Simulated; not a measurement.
Input file:

```
crystal:
  lattice:
    - [0.0, 2.211685, 2.179]
    - [2.179, 0.0, 2.179]
    - [2.179, 2.211685, 0.0]
  atoms:
    - { symbol: Ta, position: [0.5, 0.5, 0.5] }
    - { symbol: "N", position: [0.0, 0.0, 0.0] }
basis:
  ecutwfc: 420
kpoints:
  mp_grid: { grid: [18, 18, 18] }
hamiltonian:
  xc: pbe
scf:
  occupations: { method: gaussian, width: 0.15 }
output:
  forces: true
  stress: true
  eigenvalues: true
  write_density: true
  write_potential: true
  elf: true
  volumetric_format: npy
```

Launched as:

```sh
dft run input.yaml --threads 1 --pin off --max-ram 2560MiB --backend cpu --events-out ev --progress --plain --runs-dir out
```

Below, planes, directions and counts refer to the conventional cell (a = 3.08 Å, b = 3.08 Å, c = 4.42 Å, α = 90.00°, β = 90.00°, γ = 90.00°).

Space group I4/mmm; changed on purpose from its base cell (strain +0.0150 x Voigt [0, 1, 0, 0, 0, 0], atoms carried along); computed pressure about 9 GPa in this cell.

Method: DFT PBE, scalar-relativistic, plane waves, PAW.

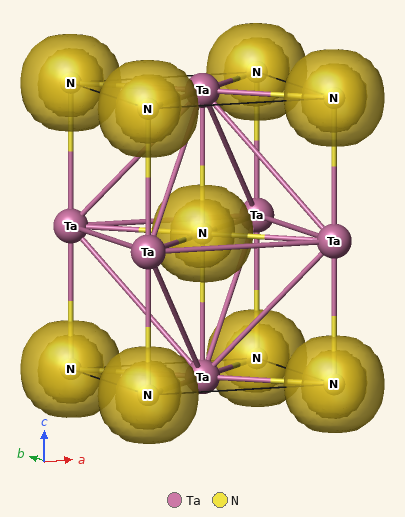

TaN. Isosurface of the electron localisation function at 0.75 (yellow), seen slightly off an axis. Core shells and regions of very low density are left out. Sticks mark near contacts.

Core electrons are frozen (PAW), and the valence fields are smoothed inside the atomic spheres.

> Identify the bonds, lone pairs and shells in this picture.

At this value the surface marks out two regions wrapped around N (the valence shell of each), counted in one cell of 4 atoms. Regions shared between cells count once. Along the contacts the grid gives the following. Ta–N (2.18 Å): the ELF peaks at about 0.80 in the valence shell of N, 0.7 Å from its nucleus, and is about 0.15 at the midpoint; no localised pair shows between them. Ta–Ta (3.08 Å): the ELF is about 0.20 at the midpoint (no shared electron pair shows on this line).

> Does the calculation make it a metal, or give it a gap?

It has no gap at the Fermi level in this calculation; for some compounds with open d or f shells that is a failure of the functional, or of the magnetic order tried, and not a property.

Timing: the PBE single point behind this (2 atoms in its input) took 6.1 s (wall time) on one thread of Intel Xeon 6975P-C (Granite Rapids), with a peak memory of 0.47 GiB. The host was shared, so the time is rough. The program was a development build.
